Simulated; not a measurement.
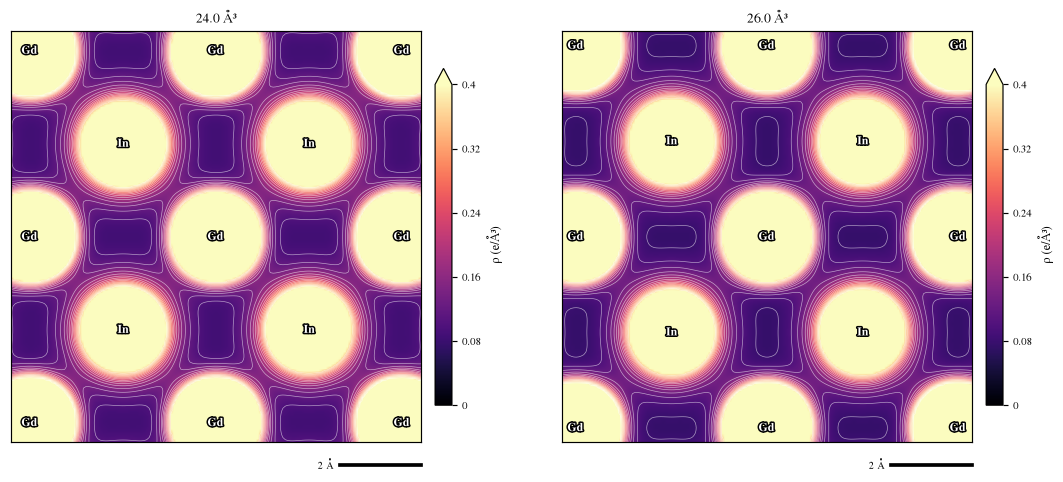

GdIn$_{3}$. The valence pseudo-density of cells scaled evenly to different volumes (given per atom above each panel), on the (010) plane of each (indices in the axes of the cell below), at one length scale and on one colour scale.

A structure from a database of computed crystals, not necessarily the ambient phase; spin-polarised.

These are results of Kohn-Sham DFT of a periodic cell, PBEsol, built-in PAW, not measurements.

The density is the valence pseudo-density of a PAW calculation; it isn't the true density close to the nuclei.

The largest cell:

```xyz
4
Lattice="4.7004 0.0000 0.0000 0.0000 4.7004 0.0000 0.0000 0.0000 4.7004" Properties=species:S:1:pos:R:3 pbc="T T T"
Gd    0.0000    0.0000    0.0000
In    2.3502    2.3502    0.0000
In    0.0000    2.3502    2.3502
In    2.3502    0.0000    2.3502
```

| volume (Å³/atom) | Gd–In contact in the plane (Å) | ρ at its midpoint (e/Å³) | pressure (GPa) | largest moment (μB) | 
| --- | --- | --- | --- | --- |
| 23.97 | 3.236 | 0.152 | 0.2 | 6.99 | 
| 24.46 | 3.258 | ? | ? | ? | 
| 25.96 | 3.324 | 0.134 | −3.9 | 7.00 | 

> Estimate the missing row, and compare with the calculation.

Over the known rows ln ρ falls by 1.43 per Å of Gd–In distance (the line through the two), which gives 0.147 e/Å³ at 3.258 Å; the calculation gives 0.147 e/Å³. For the pressure, a straight line in volume between the neighbouring rows gives −0.8 GPa; the calculation gives −1.0. For the largest moment, a straight line in volume between the neighbouring rows gives 6.99 μB; the calculation gives 6.99.

Run times: 3 timed runs behind this (PBEsol single point; inputs of 4 atoms) needed 9.2 to 11 s of wall time each, on one thread of Intel Xeon at 2.3 GHz. Launch command: `dft run input.yaml --threads 1 --pin off --max-ram 3584MiB --backend cpu --events-out ev --progress --plain --runs-dir out`. The hosts were shared with other jobs. The program was a development build.
